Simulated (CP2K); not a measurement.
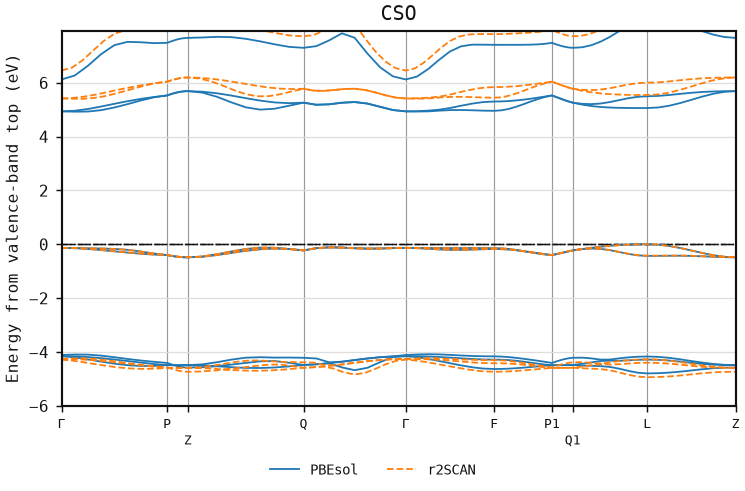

Band structures of CSO, space group R3m (No. 160), 3 atoms in the primitive cell (a = 6.588 Å, c = 6.071 Å (hexagonal axes)), by two methods on the same cell. Each is counted from its own valence-band top.

### How do the methods compare?

PBEsol gives a gap of 4.92 eV along the path and r2SCAN gives a gap of 5.40 eV along the path.

Settings. PBEsol: POTENTIAL_UZH S GTH-PBE-q6, O GTH-PBE-q6, C GTH-PBE-q4; TZVP-MOLOPT-PBE-GTH basis, no spin polarisation, no spin-orbit coupling, 7×7×7 k mesh, Fermi-Dirac smearing of 0.05 eV (CP2K 2026.2). r2SCAN: POTENTIAL_UZH S GTH-SCAN-q6, O GTH-SCAN-q6, C GTH-SCAN-q4; TZVP-MOLOPT-SCAN-GTH basis, no spin polarisation, no spin-orbit coupling, 7×7×7 k mesh, Fermi-Dirac smearing of 0.1 eV (CP2K).

In reduced coordinates of the cell that was run, P is (0.428, −0.572, 0.428), Z is (0.5, −0.5, 0.5), Q is (0.355, 0.355, 0.355), F is (0.5, −0.5, 0), P1 is (0.572, −0.428, −0.428), Q1 is (0.645, −0.355, −0.355) and L is (0.5, 0, 0). Bands are joined in order of energy. The basis of atomic orbitals isn't converged, which shifts gaps and empty levels. LDA, GGA and most meta-GGA functionals understate gaps. The cell comes from a database of computed structures, and whether it is the stable form of this composition wasn't checked. PBEsol: the potentials were made for another functional.

Wall-clock times with 3 atoms in the input: PBEsol band structure, 12 s on one thread of Arm Neoverse V1; r2SCAN band structure, 58 s on one thread of AMD EPYC 7R43 (Zen 3). Launch command: `OMP_NUM_THREADS=1 cp2k.psmp -i cso_bands.inp -o cso_bands.out`. Each time covers all that its run computed. The hosts were shared, so the times are rough.
